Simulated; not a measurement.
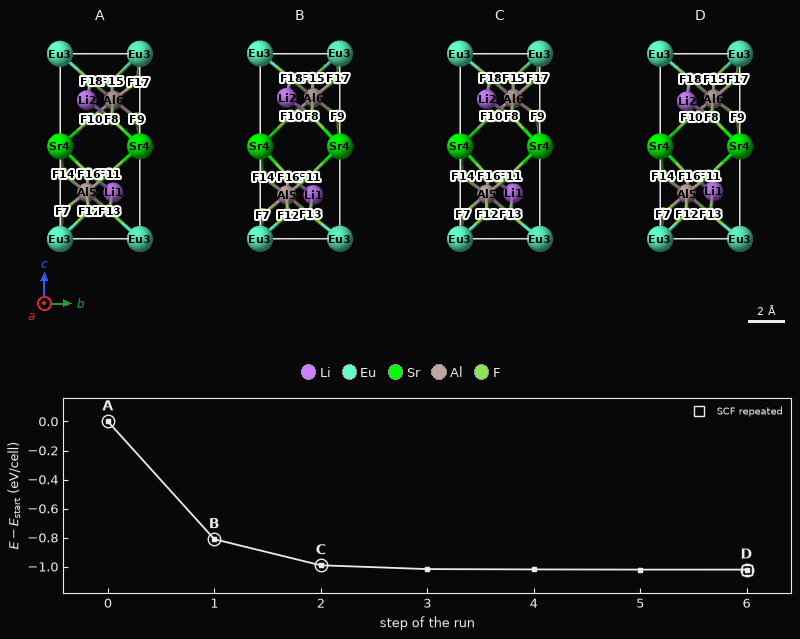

Frames of a relaxation of a defect cell of composition SrLi$_{2}$EuAl$_{2}$F$_{12}$ (cell charge +1), marked on the history of the run. Style: ball-and-stick. Shown: the cell of the calculation, reduced to other axes, along the a axis. Lengths and directions refer to the drawn axes.

Atoms near the defect were shaken at random by about 0.03 Å in each direction, so part of the fall in energy undoes that.

The calculation used DFT PBE+U, scalar-relativistic, plane waves, PAW. (plane-wave cutoff 420 eV; k-point mesh 3 × 3 × 2; occupations gaussian; smearing width 0.02 eV; mesh shifted by (0, 0, 0.5); U Eu 6.0 eV; collinear spin; atoms relaxed in a fixed cell; force threshold 0.03 eV/Å; at most 40 steps)

Question: What happens along the run?

Answer: The largest move is that of F12, 0.20 Å along [−1 −2 −1]. Largest moves by element: F 0.20 Å, Al 0.07 Å, Li 0.07 Å, Eu 0.02 Å. Sr stays in place. The cell doesn't change. Near-neighbour distances that change, for instance: Li1–F12 2.042 → 2.247 Å, Li1–F13 2.033 → 2.233 Å, Li2–F17 2.027 → 2.223 Å, Eu3–F7 2.495 → 2.303 Å. Bond angles that change, for instance: Li2–F17–Al6 100.7° → 92.5°, Li2–F15–Al6 100.0° → 92.2°, Eu3–F12–Al5 132.1° → 138.4°. The energy falls by 1.020 eV per cell of the calculation in 5 accepted moves (6 points after the start). Largest force component: 2.3 eV/Å at the start, 0.02 eV/Å at the end. 1 step only repeated the SCF at the same geometry. Cost: 88 s on 8 threads of Arm Neoverse V1, with other jobs on the host, peak memory 1.2 GiB. From step 0 to 1: F atoms move most (0.19 Å), energy −0.811 eV per cell of the calculation. From step 1 to 2: Li1 moves most (0.09 Å), energy −0.180 eV per cell of the calculation. From step 2 to 6: Li2 moves most (0.11 Å), energy −29.9 meV per cell of the calculation.

```csv
step,"E − E(0), meV/atom","largest force component, eV/Å",note
0,0.00,2.3023,
1,-45.04,1.6805,
2,-55.01,0.3756,
3,-56.47,0.1413,
4,-56.60,0.1195,
5,-56.67,0.0167,
6,-56.68,0.0201,"same geometry, SCF repeated"
```

Limits of the set-up: the periodic images lie only 5.2 Å apart, so the values are limited by the cell's size; the cell is charged, on a uniform background, and energies carry no finite-size correction.
